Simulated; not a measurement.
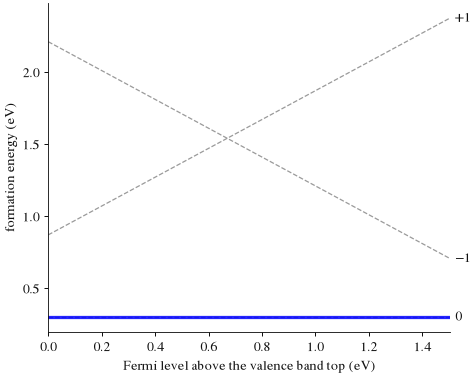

How it was computed, with an electronic-structure code: charge states of a point defect in a periodic supercell, each relaxed, energies over the elements' standard states with the Fermi level at the host's valence band top, point-charge and potential alignment terms added, no band filling term, levels over that top; plane waves with PAW datasets; energies extrapolated to zero smearing. Level: PBE, allowed.

```json
{"setting": "host atoms in supercell", "value": "32"}
{"setting": "wave cutoff", "value": "420 eV"}
{"setting": "k mesh", "value": "2×2×2"}
{"setting": "occupations", "value": "Gaussian"}
{"setting": "smearing width", "value": "0.01 eV"}
{"setting": "k shift", "value": "(0.5, 0.5, 0.5) (mesh steps)"}
{"setting": "start displacement", "value": "0.05 Å"}
{"setting": "defect kind", "value": "substitution"}
{"setting": "removed element", "value": "Al"}
{"setting": "added element", "value": "Ga"}
{"setting": "defect place", "value": "(0, 0, 0) (fraction of the host cell vector)"}
{"setting": "host gap", "value": "1.504 eV"}
{"setting": "static dielectric xx yy zz", "value": "(11.56, 11.56, 11.56)"}
```

Cell as given: a = 4.050 Å, b = 4.050 Å, c = 4.050 Å, α = 60.00°, β = 60.00°, γ = 60.00°; 2 atoms.

Formation energy of each charge state against the Fermi level for substitution (removed Al, added Ga) in AlAs. The thick line follows the lowest charge state; the axis spans the host's computed gap.

Of the charges run, 0 is the lowest at every Fermi level in the gap, so no transition level between them lies inside it. Of the charges run, the lowest is 0 at the valence band top, 0 at mid-gap and 0 at the conduction band bottom, 1.50 eV higher. With the Fermi level at mid-gap the formation energy is 0.3 eV against the elements' standard states.

Note: charged cell in a neutralising background; coarse k mesh; fractional moment from partly filled bands; narrow smearing for a metal; potential alignment in doubt; random start near the defect, other minima possible; small supercell.

Wall time of the runs with 32 atoms in the input: PBE single point, 13 s on 4 threads of Arm Neoverse V1; PBE relaxation (3 runs), 78 s to 3.2 min each on 4 threads of Intel Xeon Platinum 8259CL (Skylake/Cascade Lake). Launch command of the longest: `dft run input.yaml --threads 4 --pin off --max-ram 10240MiB --backend cpu --events-out ev --progress --plain --runs-dir out`. The times give a sense of scale, and aren't a controlled comparison. The machines were shared, so the times are rough. The program was a development build.
